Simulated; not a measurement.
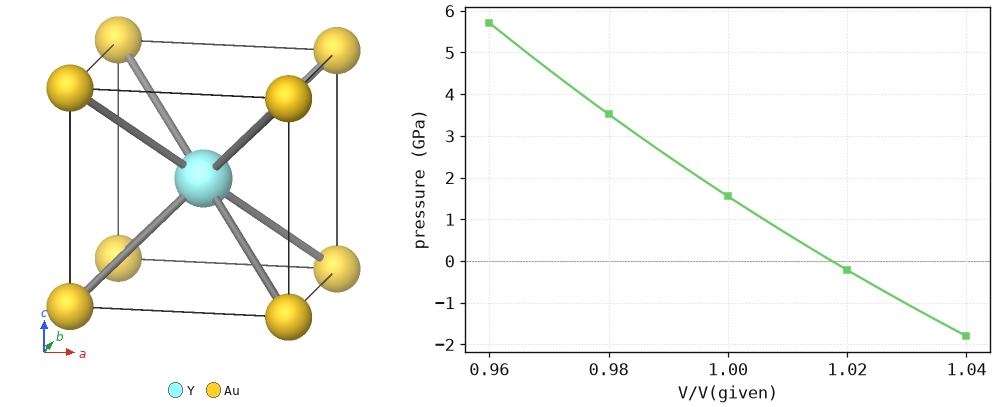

The plot gives the computed pressure against V/V(given) for YAu, space group Pm-3m (No. 221). The conventional cell is drawn beside the plot.

Cell as given: a = 3.587 Å, b = 3.587 Å, c = 3.587 Å, α = 90.00°, β = 90.00°, γ = 90.00°; 2 atoms.

Calculation: periodic Kohn-Sham DFT of a crystal at fixed atoms, scaled to the stated factor times the given cell; pressure positive in compression. Level: PBE, no spin-orbit coupling.

| setting | value |
| --- | --- |
| method | frozen-core PAW |
| relativity | scalar |
| k mesh | 10×10×10 |
| occupations | Fermi–Dirac |
| smearing width | 0.03 eV |
| wave cutoff | 420 eV |
| PAW set | soft_2 |

V(given) is 23.07 Å³/atom.

Q: Read off the course of the pressure.

A: It falls from 5.712 GPa at V/V(given) 0.96 to −1.802 GPa at 1.04, and changes sign near 1.02.

Q: What does the calculation give for the volume at zero pressure from a fit of the pressures?

A: 23.5 Å³/atom.

Keep in mind: no spin-orbit coupling on heavy atoms.

Cost: 5 timed runs behind this (inputs of 2 atoms) took 2.8 to 9.2 s of wall time each (median 3.3 s), on one thread (processor not recorded). Launch command: `dft run input.yaml --threads 1 --pin off --max-ram 2048MiB --backend cpu --events-out ev --progress --plain --runs-dir out`. The program was a development build.
